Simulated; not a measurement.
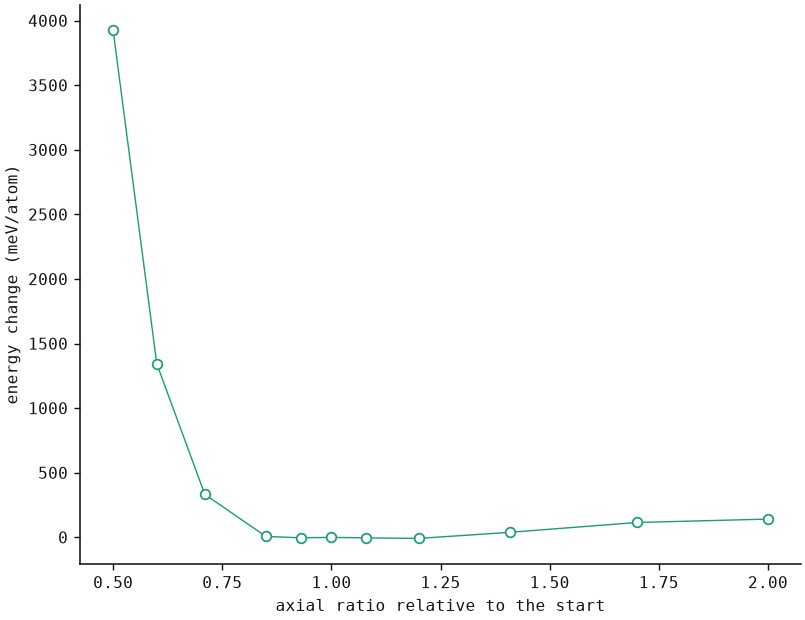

Plotted: energy change against relative axial ratio for Zn, space group Im-3m (No. 229).

The given structure:
```xyz
1
Lattice="-1.5690 1.5690 1.5690 1.5690 -1.5690 1.5690 1.5690 1.5690 -1.5690" Properties=species:S:1:pos:R:3 pbc="T T T"
Zn    0.0000    0.0000    0.0000
```

Calculation: deformation of a crystal at fixed volume, lengths along the axis scaled against those across it, fractional coordinates fixed, by plane-wave density functional theory with PAW datasets, free energies less that of the undisturbed cell, pressure positive in compression; scalar-relativistic. Level: LDA, no spin polarisation.

- wave cutoff: 420 eV
- k mesh: 24×24×24
- occupations: Gaussian
- smearing width: 0.15 eV
- k shift: (0, 0, 0) (mesh steps)
- start: as given
- path: trigonal
- axis direction: (0.5774, 0.5774, 0.5774) (Cartesian unit vector)

From this curve and the settings, what does the calculation give for the pressure at the same points?

The pressure goes from 99 GPa at relative axial ratio 0.50 to 3 GPa at 2.00, not monotonically, with a low of −8 GPa at 1.00, and changes sign near 0.80 and 1.58.

```json
{"axial ratio relative to the start": "0.50", "pressure (GPa)": "99"}
{"axial ratio relative to the start": "0.60", "pressure (GPa)": "40"}
{"axial ratio relative to the start": "0.71", "pressure (GPa)": "10"}
{"axial ratio relative to the start": "0.85", "pressure (GPa)": "-6"}
{"axial ratio relative to the start": "0.93", "pressure (GPa)": "-8"}
{"axial ratio relative to the start": "1.00", "pressure (GPa)": "-8"}
{"axial ratio relative to the start": "1.08", "pressure (GPa)": "-8"}
{"axial ratio relative to the start": "1.20", "pressure (GPa)": "-7"}
{"axial ratio relative to the start": "1.41", "pressure (GPa)": "-3"}
{"axial ratio relative to the start": "1.70", "pressure (GPa)": "2"}
{"axial ratio relative to the start": "2.00", "pressure (GPa)": "3"}
```

Limits of the calculation: reference crystal is not relaxed.

Run times: 11 of the runs behind this (LDA single point) took 1.7 to 6.5 s of wall time each (median 5.4 s), on one thread (processor not recorded). The program was a development build.
